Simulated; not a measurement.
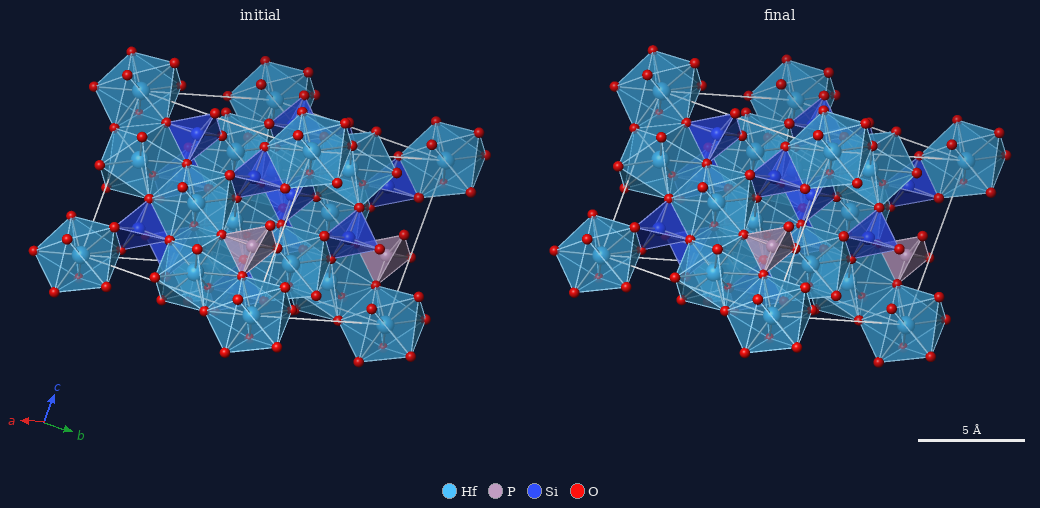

The structure of a defect cell of composition Hf8Si7PO32 before (left) and after (right) a relaxation, at one scale.

A polyhedral model of the cell of the calculation, seen from a free direction.

Case: P on a Si site (b), charge +0, atoms relaxed at the host's cell.

All numbers below come from DFT PBE, scalar-relativistic, plane waves, PAW. Set-up: plane-wave cutoff 420 eV; k-point mesh 2 × 2 × 2; occupations gaussian; smearing width 0.01 eV; mesh shifted by (0.5, 0.5, 0.5); collinear spin; atoms relaxed in a fixed cell; force threshold 0.025 eV/Å; at most 45 steps.

**Summarise the run.**

The largest moves, 0.094 Å, are those of O atoms. Largest moves by element: O 0.094 Å, Hf 0.036 Å, Si 0.017 Å. P stays in place. The lattice vectors keep their values. Among the contacts that change: O–P 1.638 → 1.552 Å, Hf–O 2.139 → 2.224 Å, Hf–O 2.275 → 2.354 Å, Hf–O 2.275 → 2.239 Å. Bond angles that change, for instance: Hf–O–Hf 111.4° → 107.6°, Hf–O–P 149.5° → 152.2°, O–P–O 96.7° → 99.4°. Over 6 accepted moves (7 points after the start) the energy falls by 0.761 eV per cell of the calculation. The largest force component goes from 1.9 to 0.012 eV/Å. The line search rejected the trial step at point 2 of the run, counted from 0. Cost: 12 min on 4 threads of Intel(R) Xeon(R) Platinum 8259CL CPU @ 2.50GHz (Skylake/Cascade Lake), on a shared host, peak memory 3.2 GiB.
